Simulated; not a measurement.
System: HfO2, space group Pca2_1 (No. 29), 12 atoms in the cell. The cell is scaled at fixed shape and fractional positions. At 10.96 Å³/atom, a = 5.22 Å, b = 5.00 Å, c = 5.03 Å, α = 90.00°, β = 90.00°, γ = 90.00°. Level of theory: BLYP with D3(BJ) dispersion, built-in PAW, no spin polarisation, no spin-orbit coupling, 5×6×5 k mesh, 420 eV cutoff.

At 10.96 Å³/atom the lowest conduction levels at the points plotted lie 4.59 eV (X) and 5.03 eV (Γ) above the valence top at Γ.

Q: How does each level move from 10.30 Å³/atom to 11.61 Å³/atom?

A: X falls by 0.46 eV and Γ falls by 0.55 eV. Straight lines against ln V have slopes of −3.8 eV at X and −4.6 eV at Γ. The lowest is the one at X, over the whole range.

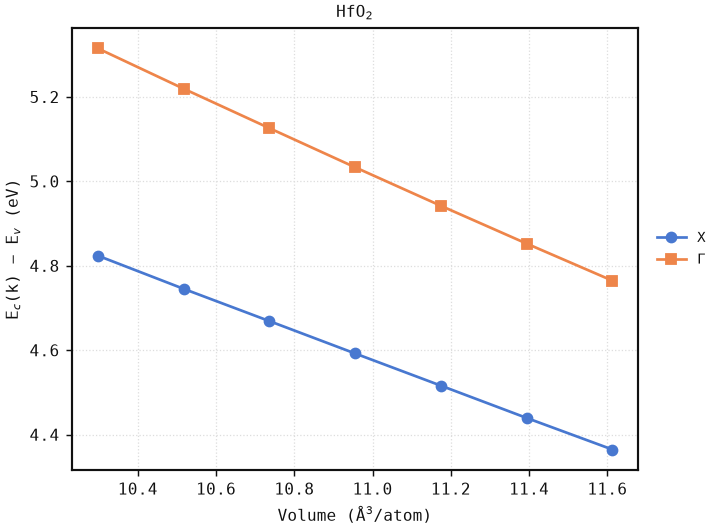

Lowest conduction level at each named k point, counted from the valence-band top at Γ. In reduced coordinates of the cell that was run, X is (0, 0.5, 0).

| volume | X (eV) | Γ (eV) |
| --- | --- | --- |
| 10.30 Å³/atom | 4.82 | 5.31 |
| 10.52 Å³/atom | 4.75 | 5.22 |
| 10.74 Å³/atom | 4.67 | 5.13 |
| 10.96 Å³/atom | 4.59 | 5.03 |
| 11.17 Å³/atom | 4.52 | 4.94 |
| 11.39 Å³/atom | 4.44 | 4.85 |
| 11.61 Å³/atom | 4.36 | 4.76 |

The smallest gap over all k points computed is 4.74, 4.67, 4.60, 4.52, 4.45, 4.38 and 4.31 eV in turn; it lies up to 0.08 eV under the lowest value plotted. Spin-orbit coupling is left out, which matters for Hf. The PAW data sets were made with another functional. LDA, GGA and most meta-GGA functionals understate gaps. The usual form of HfO2 is monoclinic. A mesh with an odd division misses points of the zone boundary, where a smaller gap can lie.

Timing: 7 timed runs behind this (BLYP+D3(BJ) single point; inputs of 12 atoms) took 26 to 48 s of wall time each (median 27 s), on 2 threads of Arm Neoverse V1. Launch command: `dft run input.yaml --threads 2 --pin off --max-ram 5120MiB --backend cpu --events-out ev --progress --plain --runs-dir out`. The hosts were shared, and the program was a development build.
